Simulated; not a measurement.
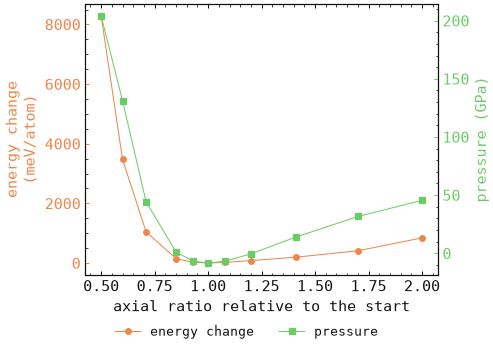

The plot gives the computed energy change and pressure against relative axial ratio for HfO₂, space group Fm-3m (No. 225).

Starting cell:
```yaml
crystal:
  lattice:
    - [0.00000, 2.55750, 2.55750]
    - [2.55750, 0.00000, 2.55750]
    - [2.55750, 2.55750, 0.00000]
  atoms:
    - { symbol: Hf, position: [0.00000, 0.00000, 0.00000] }
    - { symbol: O, position: [0.25000, 0.25000, 0.25000] }
    - { symbol: O, position: [0.75000, 0.75000, 0.75000] }
```

Computed with an electronic-structure code: deformation of a crystal at fixed volume, lengths along the axis scaled against those across it, fractional coordinates fixed, by plane-wave density functional theory with PAW datasets, free energies less that of the undisturbed cell, pressure positive in compression; scalar-relativistic. Level: r2SCAN, no spin polarisation.

wave cutoff 500 eV; k mesh 8×8×8; occupations Gaussian; smearing width 0.05 eV; k shift (0, 0, 0) (mesh steps); start as given; path trigonal; axis direction (0.5774, 0.5774, 0.5774) (Cartesian unit vector).

**Where is the energy change lowest, and are there other minima?**

The lowest computed point is at relative axial ratio 1.00 (0 meV/atom), and no other minimum shows.

**How does the pressure vary with relative axial ratio?**

It goes from 204 GPa at relative axial ratio 0.50 to 45 GPa at 2.00, not monotonically, with a low of −8 GPa at 1.00, and changes sign near 0.86 and 1.21.

Keep in mind: atoms far too close at some points of the scan; gap closes along the scan on a mesh chosen for the insulator; reference crystal is not relaxed.

The computed values:

| axial ratio relative to the start | energy change (meV/atom) | pressure (GPa) |
| --- | --- | --- |
| 0.50 | 8284 | 204 |
| 0.60 | 3472 | 131 |
| 0.71 | 1044 | 44 |
| 0.85 | 148 | 1 |
| 0.93 | 24 | −7 |
| 1.00 | 0 | −8 |
| 1.08 | 19 | −7 |
| 1.20 | 82 | −1 |
| 1.41 | 194 | 14 |
| 1.70 | 410 | 32 |
| 2.00 | 844 | 45 |

Timing: 10 of the runs behind this (r2SCAN single point; inputs of 3 atoms) took 4.6 to 8.1 s of wall time each (median 7.1 s), on one thread of Arm Neoverse V1. Launch command: `dft run input.yaml --threads 1 --pin off --max-ram 2560MiB --backend cpu --events-out ev --progress --plain --runs-dir out`. The hosts were shared with other jobs. The program was a development build.
